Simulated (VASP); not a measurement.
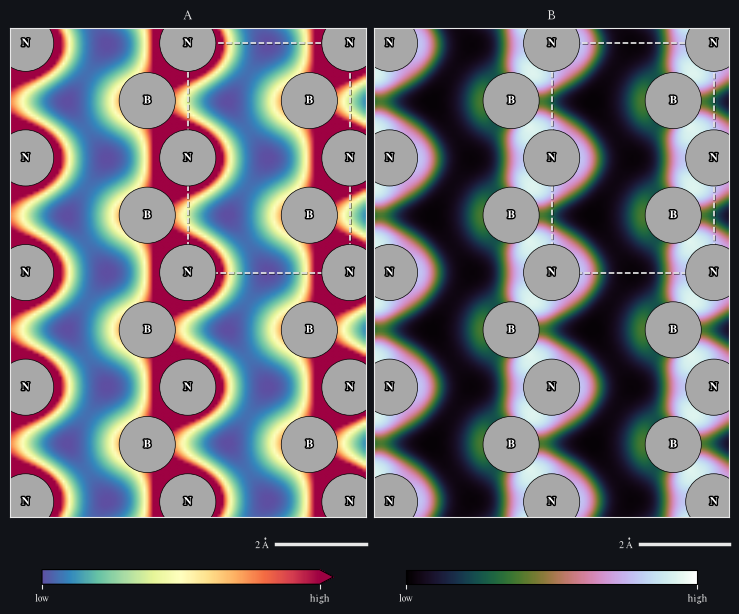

BN: 2 fields on the (011) plane of the conventional cell, with unlabelled colour scales. Grey discs cover the atomic cores.

Space group F-43m; a cell that goes back to a database of computed crystals (as listed there, or changed since), not necessarily the ambient phase.

These are results of VASP, Kohn-Sham DFT of a periodic cell, PBE, VASP PAW PBE potentials, recommended, not measurements.

Which field does each panel show? The fields are: electron localisation function and valence pseudo-density.

Answer. Panel A: valence pseudo-density. Panel B: electron localisation function. From the grid: B–N (1.57 Å): ρ at the midpoint is about 1.4 e/Å³; the ELF peaks at about 0.95 between the atoms: a polar covalent bond.

Timing: the PBE single point behind this (2 atoms in its input) took 17 s (wall time) on one MPI rank of Intel Xeon Platinum 8175M (Skylake/Cascade Lake). Command: `mpirun -np 1 vasp_std > vasp.out`. The host was shared with other jobs.
